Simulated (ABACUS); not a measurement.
# Electronic-structure run, with input and output: FeSi2 (part 2 of 2)

The same run, continued: FeSi2 (P4/mmm, 3 atoms in the cell); Kohn-Sham DFT of a periodic cell, rSCAN, SG15 ONCV 1.2 PBE, spin-polarised (ABACUS 3.10.1); cutoff 1414.99 eV, 6×6×3 k-mesh, fermi-dirac of 0.05 eV, collinear spins. The structure derives from an entry of the Crystallography Open Database.

Geometry of the input (Å; fractional positions):
```
2.6840  0.0000  0.0000
0.0000  2.6840  0.0000
0.0000  0.0000  5.1280
Fe 0.0000  0.0000  0.0000
Si 0.5000  0.5000  0.7300
Si 0.5000  0.5000  0.2700
```

Log, continued:
```
----------------------------------------------------------
     Energy           Rydberg                 eV
----------------------------------------------------------
 E_KohnSham     -252.5958159333      -3436.7423876518
 E_Harris       -252.8205969816      -3439.8006907113
 E_Fermi        1.0369419280         14.1083187164
----------------------------------------------------------

 PW ALGORITHM --------------- ION=   1  ELEC=   5--------------------------------
          total magnetism (Bohr mag/cell) = 0.310358890475
       absolute magnetism (Bohr mag/cell) = 0.726278921309
                        nelec for spin up = 12.1551794452
                      nelec for spin down = 11.8448205548

 Density error is 0.00189672326826
                          Error Threshold = 1.96092157584e-05
----------------------------------------------------------
     Energy           Rydberg                 eV
----------------------------------------------------------
 E_KohnSham     -252.6025057837      -3436.8334077369
 E_Harris       -252.6020928399      -3436.8277893478
 E_Fermi        1.0372903276         14.1130589358
----------------------------------------------------------

 PW ALGORITHM --------------- ION=   1  ELEC=   6--------------------------------
          total magnetism (Bohr mag/cell) = 0.203955850996
       absolute magnetism (Bohr mag/cell) = 0.449147337772
                        nelec for spin up = 12.1019779255
                      nelec for spin down = 11.8980220745

 Density error is 0.000524458920887
                          Error Threshold = 7.90301361774e-06
----------------------------------------------------------
     Energy           Rydberg                 eV
----------------------------------------------------------
 E_KohnSham     -252.6055616238      -3436.8749845742
 E_Harris       -252.5768781330      -3436.4847256610
 E_Fermi        1.0488035055         14.2697037576
----------------------------------------------------------

 PW ALGORITHM --------------- ION=   1  ELEC=   7--------------------------------
          total magnetism (Bohr mag/cell) = 0.197675110121
       absolute magnetism (Bohr mag/cell) = 0.305539561527
                        nelec for spin up = 12.0988375551
                      nelec for spin down = 11.9011624449

 Density error is 0.000102031937494
                          Error Threshold = 2.1852455037e-06
----------------------------------------------------------
     Energy           Rydberg                 eV
----------------------------------------------------------
 E_KohnSham     -252.6067825619      -3436.8915962893
 E_Harris       -252.6830581028      -3437.9293782633
 E_Fermi        1.0576249955         14.3897262855
----------------------------------------------------------

 PW ALGORITHM --------------- ION=   1  ELEC=   8--------------------------------
          total magnetism (Bohr mag/cell) = 0.202248070566
       absolute magnetism (Bohr mag/cell) = 0.35179999681
                        nelec for spin up = 12.1011240353
                      nelec for spin down = 11.8988759647

 Density error is 2.2909610532e-05
                          Error Threshold = 4.25133072891e-07
----------------------------------------------------------
     Energy           Rydberg                 eV
----------------------------------------------------------
 E_KohnSham     -252.6069540259      -3436.8939291761
 E_Harris       -252.5717040405      -3436.4143285209
 E_Fermi        1.0544265887         14.3462097291
----------------------------------------------------------

 PW ALGORITHM --------------- ION=   1  ELEC=   9--------------------------------
          total magnetism (Bohr mag/cell) = 0.202287137912
       absolute magnetism (Bohr mag/cell) = 0.347554497898
                        nelec for spin up = 12.101143569
                      nelec for spin down = 11.898856431

 Density error is 4.72306252684e-06
                          Error Threshold = 9.54567105501e-08
----------------------------------------------------------
     Energy           Rydberg                 eV
----------------------------------------------------------
 E_KohnSham     -252.6069681388      -3436.8941211917
 E_Harris       -252.5872403677      -3436.6257110964
 E_Fermi        1.0543375169         14.3449978450
----------------------------------------------------------

 PW ALGORITHM --------------- ION=   1  ELEC=  10--------------------------------
          total magnetism (Bohr mag/cell) = 0.201779830119
       absolute magnetism (Bohr mag/cell) = 0.337988157076
                        nelec for spin up = 12.1008899151
                      nelec for spin down = 11.8991100849

 Density error is 2.25725709977e-07
                          Error Threshold = 1.96794271952e-08
----------------------------------------------------------
     Energy           Rydberg                 eV
----------------------------------------------------------
 E_KohnSham     -252.6069722001      -3436.8941764484
 E_Harris       -252.6083335738      -3436.9126988884
 E_Fermi        1.0549693634         14.3535945576
----------------------------------------------------------

 PW ALGORITHM --------------- ION=   1  ELEC=  11--------------------------------
          total magnetism (Bohr mag/cell) = 0.201639582626
       absolute magnetism (Bohr mag/cell) = 0.335826571811
                        nelec for spin up = 12.1008197913
                      nelec for spin down = 11.8991802087

 Density error is 5.8893121436e-08
                          Error Threshold = 9.40523791569e-10
----------------------------------------------------------
     Energy           Rydberg                 eV
----------------------------------------------------------
 E_KohnSham     -252.6069727316      -3436.8941836806
 E_Harris       -252.6076310540      -3436.9031406155
 E_Fermi        1.0551040732         14.3554273789
----------------------------------------------------------

 PW ALGORITHM --------------- ION=   1  ELEC=  12--------------------------------
          total magnetism (Bohr mag/cell) = 0.201584793866
       absolute magnetism (Bohr mag/cell) = 0.334846484517
                        nelec for spin up = 12.1007923969
                      nelec for spin down = 11.8992076031

 Density error is 1.52886014697e-08
                          Error Threshold = 2.45388005983e-10
----------------------------------------------------------
     Energy           Rydberg                 eV
----------------------------------------------------------
 E_KohnSham     -252.6069728650      -3436.8941854959
 E_Harris       -252.6062458539      -3436.8842940014
 E_Fermi        1.0551490263         14.3560389966
----------------------------------------------------------

 PW ALGORITHM --------------- ION=   1  ELEC=  13--------------------------------
          total magnetism (Bohr mag/cell) = 0.201568309417
       absolute magnetism (Bohr mag/cell) = 0.334676275404
                        nelec for spin up = 12.1007841547
                      nelec for spin down = 11.8992158453

 Density error is 3.87575392518e-09
                          Error Threshold = 6.37025061237e-11
----------------------------------------------------------
     Energy           Rydberg                 eV
----------------------------------------------------------
 E_KohnSham     -252.6069728844      -3436.8941857587
 E_KS(sigma->0) -252.6066192957      -3436.8893749382
 E_Harris       -252.6076451462      -3436.9033323499
 E_band         -18.0588646161       -245.7034581900
 E_one_elec     -190.5088164073      -2592.0054223758
 E_Hartree      107.0282213944       1456.1936577692
 E_xc           -30.3525712324       -412.9679177115
 E_Ewald        -138.7730994617      -1888.1048817996
 E_entropy(-TS) -0.0007071773        -0.0096216410
 E_descf        0.0000000000         0.0000000000
 E_exx          0.0000000000         0.0000000000
 E_Fermi        1.0551687570         14.3563074471
----------------------------------------------------------

 charge density convergence is achieved
 final etot is -3436.8941858 eV
 EFERMI = 14.356307447 eV

 STATE ENERGY(eV) AND OCCUPATIONS    NSPIN == 2
SPIN UP :
 1/5 kpoint (Cartesian) = 0.0000 0.0000 0.0000 (4491 pws)
       1       -76.1424     0.00925926
       2       -41.2417     0.00925926
       3       -41.2417     0.00925926
       4       -41.0053     0.00925926
       5      -0.300674     0.00925926
       6        4.66739     0.00925926
       7        6.06768     0.00925926
       8        10.5055     0.00925926
       9        12.5892     0.00925926
      10        12.7344     0.00925926
      11        12.7344     0.00925926
      12        13.5878     0.00925926
      13        19.2962    1.14516e-45
      14        19.2962    1.14516e-45
      15        21.2980    4.69422e-63
      16        22.0524    1.31496e-69
      17        22.8674    1.09644e-76
      18        23.1036    9.73303e-79
      19        24.6172        0.00000
      20        24.6172        0.00000
      21        26.5219        0.00000
      22        26.5219        0.00000
      23        29.5971        0.00000
      24        31.5513        0.00000

 2/5 kpoint (Cartesian) = 0.062096 0.0000 0.0000 (4477 pws)
       1       -76.1391      0.0370370
       2       -41.2763      0.0370370
       3       -41.2386      0.0370370
       4       -41.0013      0.0370370
       5       0.290451      0.0370370
       6        5.08235      0.0370370
       7        6.62725      0.0370370
       8        10.4073      0.0370370
       9        12.2606      0.0370370
      10        12.4896      0.0370370
      11        12.8369      0.0370370
      12        13.1397      0.0370370
      13        15.8806    2.13337e-15
      14        20.0348    1.76073e-51
      15        20.0745    7.95735e-52
      16        22.0019    1.44516e-68
      17        22.3002    3.70812e-71
      18        22.9556    7.52002e-77
      19        24.8008        0.00000
      20        25.9680        0.00000
      21        26.7804        0.00000
      22        27.2449        0.00000
      23        31.3196        0.00000
      24        32.7264        0.00000

 3/5 kpoint (Cartesian) = 0.12419 0.0000 0.0000 (4456 pws)
       1       -76.1326      0.0370370
       2       -41.3451      0.0370370
       3       -41.2324      0.0370370
       4       -40.9934      0.0370370
       5        1.98824      0.0370370
       6        6.17007      0.0370370
       7        8.16797      0.0370370
       8        8.55181      0.0370370
       9        11.1719      0.0370370
      10        11.8379      0.0370370
      11        12.4173      0.0370370
      12        13.0501      0.0370370
      13        14.3536      0.0190190
      14        17.0104    3.27589e-25
      15        18.4923    4.40430e-38
      16        21.9164    7.98812e-68
      17        22.8239    1.04767e-75
      18        23.7591    7.88305e-84
      19        25.2699        0.00000
      20        28.5644        0.00000
      21        28.6389        0.00000
      22        29.2591        0.00000
      23        29.9249        0.00000
      24        31.0476        0.00000

 4/5 kpoint (Cartesian) = 0.18629 0.0000 0.0000 (4468 pws)
       1       -76.1293      0.0185185
       2       -41.3793      0.0185185
       3       -41.2293      0.0185185
       4       -40.9895      0.0185185
       5        3.89906      0.0185185
       6        6.04421      0.0185185
       7        7.01435      0.0185185
       8        9.71302      0.0185185
       9        10.3594      0.0185185
      10        11.0315      0.0185185
      11        12.1106      0.0185185
      12        13.1611      0.0185185
      13        14.3747     0.00757118
      14        15.8561    1.73859e-15
      15        16.8677    2.84190e-24
      16        22.8563    2.74125e-76
      17        23.5652    1.90607e-82
      18        25.4091        0.00000
      19        25.5951        0.00000
      20        26.6791        0.00000
      21        28.4597        0.00000
      22        30.2315        0.00000
      23        30.6574        0.00000
      24        31.3789        0.00000

 5/5 kpoint (Cartesian) = 0.062096 0.062096 0.0000 (4459 pws)
       1       -76.1359      0.0370370
       2       -41.2740      0.0370370
       3       -41.2718      0.0370370
       4       -40.9974      0.0370370
       5       0.869424      0.0370370
       6        5.49929      0.0370370
       7        7.14547      0.0370370
       8        10.5193      0.0370370
       9        11.8228      0.0370370
      10        12.2194      0.0370370
      11        12.7999      0.0370370
      12        13.0170      0.0370370
      13        15.7791    1.62360e-14
      14        17.2105    5.99497e-27
      15        19.9861    4.66908e-51
      16        21.5408    1.46317e-64
      17        22.6141    6.95713e-74
      18        23.2543    1.91410e-79
      19        23.2654    1.53307e-79
      20        24.9018        0.00000
      21        27.9721        0.00000
      22        29.7809        0.00000
      23        30.5148        0.00000
      24        31.9794        0.00000

SPIN DOWN :
 1/5 kpoint (Cartesian) = 0.0000 0.0000 0.0000 (4491 pws)
       1       -75.8603     0.00925926
       2       -40.7726     0.00925926
       3       -40.7726     0.00925926
       4       -40.7160     0.00925926
       5      -0.336822     0.00925926
       6        4.62319     0.00925926
       7        6.07895     0.00925926
       8        11.0922     0.00925926
       9        12.9257     0.00925926
      10        12.9593     0.00925926
      11        12.9593     0.00925926
      12        13.7620     0.00925920
      13        19.2683    2.00100e-45
      14        19.2683    2.00100e-45
      15        21.2779    7.01576e-63
      16        22.1941    7.73687e-71
      17        22.9363    2.76691e-77
      18        23.0706    1.88567e-78
      19        24.6344        0.00000
      20        24.6344        0.00000
      21        26.5039        0.00000
      22        26.5039        0.00000
      23        29.5848        0.00000
      24        31.5119        0.00000

[... levels at 4 further k points ...]

------------------------------------------------------------------------------------------
 TOTAL-FORCE (eV/Angstrom)
------------------------------------------------------------------------------------------
                       Fe1         0.0000000000         0.0000000000         0.0000000000
                       Si1         0.0000000000         0.0000000000        -0.1992693480
                       Si2         0.0000000000         0.0000000000         0.1992693480
------------------------------------------------------------------------------------------

----------------------------------------------------------------
 TOTAL-STRESS (KBAR)
----------------------------------------------------------------
        11.4466320201         0.0000000000         0.0000000000
         0.0000000000        11.4466320201         0.0000000000
         0.0000000000         0.0000000000       -20.7498472780
----------------------------------------------------------------
 TOTAL-PRESSURE: 0.714472 KBAR

 --------------------------------------------
 !FINAL_ETOT_IS -3436.8941857586692095 eV
 --------------------------------------------
```

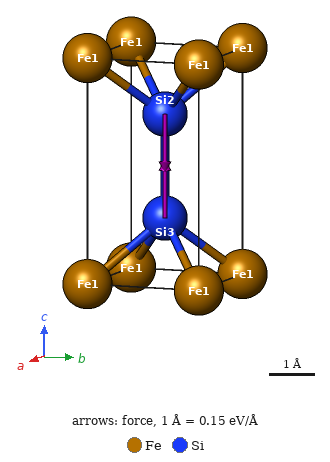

**Figure 1.** Forces on the atoms as pink arrows (ball-and-stick view of the cell of the calculation, seen slightly off an axis; atoms are numbered from 1 in the order of the input). The largest act on Si2, Si3 (0.20 eV/Å). The geometry is not a stationary point of this energy.

Results in brief:

```tsv
quantity	value
outcome	converged
space group (tolerance 0.01 Å)	P4/mmm (123)
electrons treated	24
free energy	−3436.8942 eV
Fermi energy of the self-consistent step	14.356 eV
gap on the k-point mesh	none (metallic)
net moment of the cell	0.20 μB
integrated absolute moment	0.33 μB
pressure	0.07 GPa
largest force (length of the vector)	0.199 eV/Å
hardware	4 threads of AMD EPYC (Zen 5), 16 GiB of memory available, shared host
```
